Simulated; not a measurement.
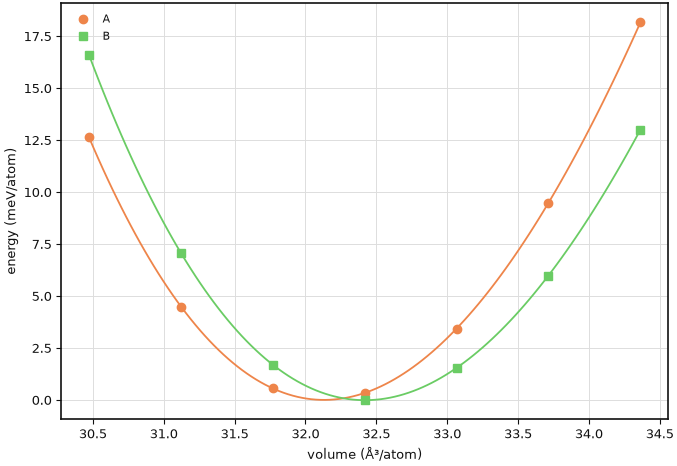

The figure compares two calculations of the energy against volume, each curve from its own zero. The first is for Pb, space group C2/m (No. 12).

The cell holds 2 atoms.

Method: plane-wave DFT, no spin polarisation; energies at scaled volumes of the given cell, shape and fractions fixed, counted from the fit's minimum, third-order Birch-Murnaghan fit. Level: HSE06.

- k mesh: 6×6×4
- occupations: Fermi–Dirac
- smearing width: 0.05 eV
- potentials: built-in PAW
- wave cutoff: 420 eV
- density cutoff: 1680 eV

In the second, the level changes from HSE06 to r2SCAN. The second calculation uses wave cutoff 500.0 eV and k mesh 9×9×5.

Q: Which of A and B is the second calculation, and what did the change do?

A: A. The equilibrium volume falls from 32.42 to 32.13 Å³/atom (−0.9 %) and the bulk modulus rises from 40.2 to 42.7 GPa (+6.2 %).

For HSE06, limits of the calculation: coarse k mesh; spin-orbit coupling left out, heavy elements; shape and atomic fractions are frozen while scaling, which makes layered, chain and framework solids too stiff.

For r2SCAN, limits of the calculation: spin-orbit coupling left out, heavy elements; shape and atomic fractions are frozen while scaling, which makes layered, chain and framework solids too stiff.

V0 and the bulk modulus come from third-order Birch–Murnaghan fits.

Run times: 16 timed runs behind this (inputs of 2 atoms) needed 15 s to 3.4 min of wall time each (median 22 s), on 2 threads of AMD EPYC 7R13 (Zen 3) or Intel Xeon at 2.5 GHz (Skylake/Cascade Lake), plus one NVIDIA H100 GPU for 7 of the runs. The hosts were shared, so the times are rough. The program was a development build.
